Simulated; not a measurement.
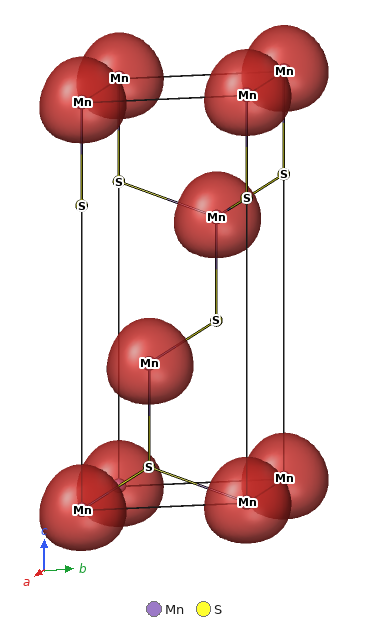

The picture shows: MnS. Isosurface of the magnetisation density (up minus down) at +0.15 e/Å³ (red), seen slightly off an axis. Sticks mark near contacts.

Space group R3m; spin-polarised.

The calculation used DFT PBE, scalar-relativistic, plane waves, PAW.

```yaml
crystal:
  lattice:
    - [-4.05003, 0.00000, 0.00004]
    - [2.02502, 3.50743, 0.00000]
    - [0.00009, -0.00005, -9.64422]
  atoms:
    - { symbol: Mn, position: [0.66667, 0.33333, 0.33530] }
    - { symbol: Mn, position: [0.00000, 0.00000, 0.00197] }
    - { symbol: Mn, position: [0.33333, 0.66667, 0.66864] }
    - { symbol: S, position: [0.66667, 0.33333, 0.08136] }
    - { symbol: S, position: [0.00000, 0.00000, 0.74803] }
    - { symbol: S, position: [0.33333, 0.66667, 0.41470] }
```

Where is the spin, and how is it ordered?

Answer. The largest spin moments sit on Mn: +4.2 μB (×3) in one cell of 6 atoms, with smaller moments on other sites: S (up to +0.13 μB): parallel main moments, as they must be, since the calculation's own cell holds one magnetic site. The cell of the calculation (2 atoms) carries 5.0 μB of net spin moment.

Timing: the PBE cell relaxation behind this (2 atoms in its input) took 39 s (wall time) on 2 threads of AMD EPYC 9R45 (Zen 5), with a peak memory of 0.76 GiB. Launch command: `dft run input.yaml --threads 2 --pin off --max-ram 5120MiB --backend cpu --events-out ev --progress --plain --runs-dir out`. The host was shared, and the program was a development build.
